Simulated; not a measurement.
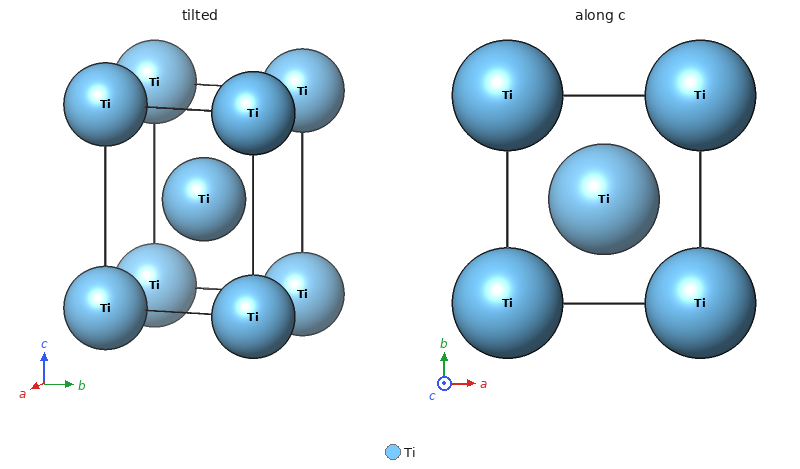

Shown here is a spheres-only view of the crystal, taken slightly off an axis and along the c axis. One conventional unit cell is framed, with atoms on its boundary repeated.

Cell parameters: a = 2.86 Å, b = 3.08 Å, c = 4.05 Å, α = 90.00°, β = 90.00°, γ = 90.00°.

Q: Determine the atoms per cell.

A: 2 (titanium), counting shared atoms by their share.

Q: What lattice type does the structure have?

A: Body-centred orthorhombic.

Q: State the space group and its number.

A: Immm (No. 71), with Ti on 2a.

Origin of the cell: a structure based on an entry of the Crystallography Open Database. Later steps of the study changed the cell or its atoms. It was set up as input for a calculation with the program.

The r2SCAN cell relaxation behind this was stopped at its time limit after 6 min of wall time on one thread of Intel Xeon at 2.5 GHz (Skylake/Cascade Lake). Shared host; development build.
